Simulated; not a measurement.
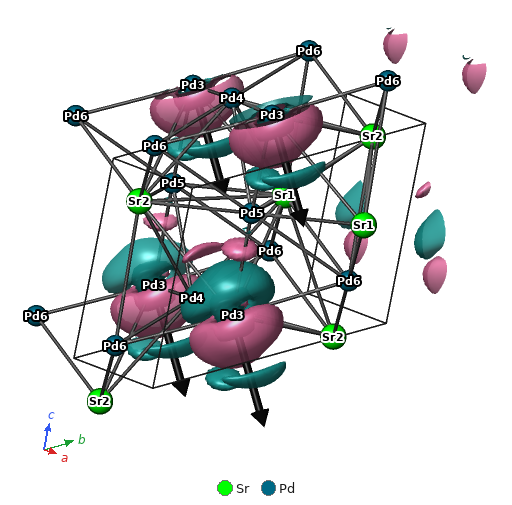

Figure 1: SrPd2. Pd3 was moved by 0.05 Å roughly along [1 0 −1] in the axes of the cell drawn (arrow, not to scale). Change of the density less the rigid motion of the neutral atom's own density: teal surfaces at +0.003 and pink ones at −0.003 e/Å³, in the cell of the calculation (origin moved) seen slightly off an axis.

Space group Fd-3m; the calculation finds a residual pressure of about 4 GPa at this fixed cell.

Computed with DFT PBE, scalar-relativistic, plane waves, PAW.

In a PAW calculation such maps are meaningful between the atoms, not at the nuclei.

```cif
data_structure
_symmetry_space_group_name_H-M 'P 1'
_symmetry_Int_Tables_number 1
_cell_length_a 5.5338
_cell_length_b 5.5338
_cell_length_c 5.5338
_cell_angle_alpha 60.000
_cell_angle_beta 60.000
_cell_angle_gamma 60.000
_cell_volume 119.83
loop_
_atom_site_label
_atom_site_type_symbol
_atom_site_fract_x
_atom_site_fract_y
_atom_site_fract_z
_atom_site_occupancy
Sr1 Sr 0.00000 0.00000 0.00000 1
Sr2 Sr 0.25000 0.25000 0.25000 1
Pd1 Pd 0.63217 0.62695 0.61467 1
Pd2 Pd 0.12500 0.62500 0.62500 1
Pd3 Pd 0.62500 0.62500 0.12500 1
Pd4 Pd 0.62500 0.12500 0.62500 1
```

**How do the electrons respond beyond following the atom?**

About 0.06 e is rearranged in the cell. Outside the cores the largest gain lies at the edge of the masked core of Pd, and the largest loss lies there too, on other sides.

**How much does the computed force on the atom change?**

The force on it changes by 0.24 eV/Å along the move, against it: a stiffness of about 4.8 eV/Å² for this sublattice shift.

Run times: 2.7 min (moved atom) and 27 s (base cell), on 2 threads of Arm Neoverse N1, with other jobs on the host.
